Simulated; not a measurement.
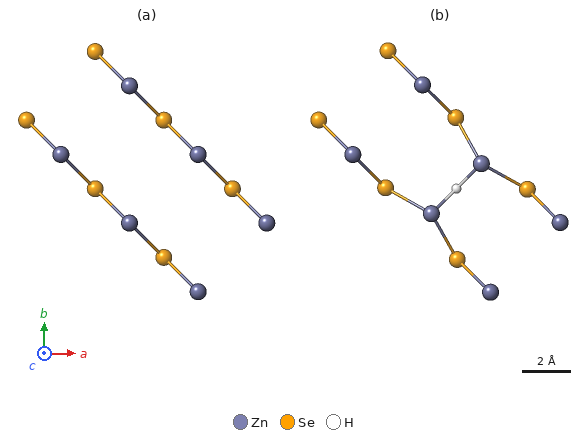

Left: perfect ZnSe. Right: the same region with one point defect, after relaxing the atoms in a supercell of 32 sites. The picture is a ball-and-stick view of the atoms within 6.0 Å of one point, in a slice 3.4 Å thick across the line of sight, seen along the c axis.

Level of theory: DFT PBE, scalar-relativistic, plane waves, PAW. (plane-wave cutoff 420 eV; k-point mesh 2 × 2 × 2; occupations gaussian; smearing width 0.01 eV; mesh shifted by (0.5, 0.5, 0.5); no spin polarisation) The cell is small and the k-mesh coarse, so the numbers are rough. A uniform background neutralises the charged cell. The axes drawn are those of the host's conventional cell.

> What kind of defect was made?

An extra hydrogen atom is put between the host's atoms (an interstitial).

The charge state of the cell is −1.

> What does the relaxation do around it?

The H atom starts at a place that has, in the undisturbed host, about 4 Se at 2.48 Å, 6 Zn at 2.87 Å around it and ends with 2 Zn at 1.75 to 1.76 Å. Of the host's atoms, a zinc atom moves furthest from its site, by 0.66 Å. The H atom itself moves about 2.37 Å from where it was put, the exact value depending on how a shift of the host is counted.

Wall time of the runs, where recorded: PBE single point (32 atoms), 12 s on 4 threads of Intel Xeon Platinum 8488C (Sapphire Rapids); PBE relaxation (33 atoms), 7.2 min on 4 threads of Intel Xeon 6975P-C (Granite Rapids). The times give a sense of scale, and aren't a controlled comparison. The machines were shared, and the program was a development build.
